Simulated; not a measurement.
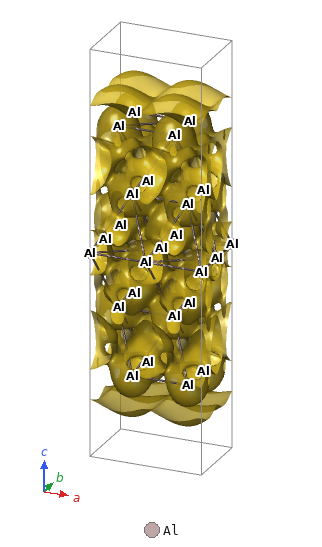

The picture shows: Al (slab). Isosurface of the electron localisation function at 0.55 (yellow), seen slightly off an axis. Only the valence region is drawn (cores and ρ < 0.01 e/Å³ removed). Sticks mark near contacts.

Computed without spin polarisation.

All numbers below come from an electronic-structure code, DFT PBE, scalar-relativistic, plane waves, PAW.

In a PAW calculation such maps are meaningful between the atoms, not at the nuclei.

Where are the electrons localised?

Answer. The surface consists of sheets that run through the cell in two directions, counted in one cell of 5 atoms. Counts are for one cell; the picture repeats the cell along the surface. There are no localised bonds or lone pairs at this value.

Values along some short contacts:
Al–Al (2.86 Å): the ELF peaks at about 0.70 between the atoms.

Does the calculation give a band gap?

Answer. It is gapless in this calculation (a metal or semimetal).

Time and hardware: the PBE relaxation behind this (5 atoms in its input) took 21 s on one thread of Arm Neoverse V1, with a peak memory of 0.34 GiB. The host was shared with other jobs. The program was a development build.
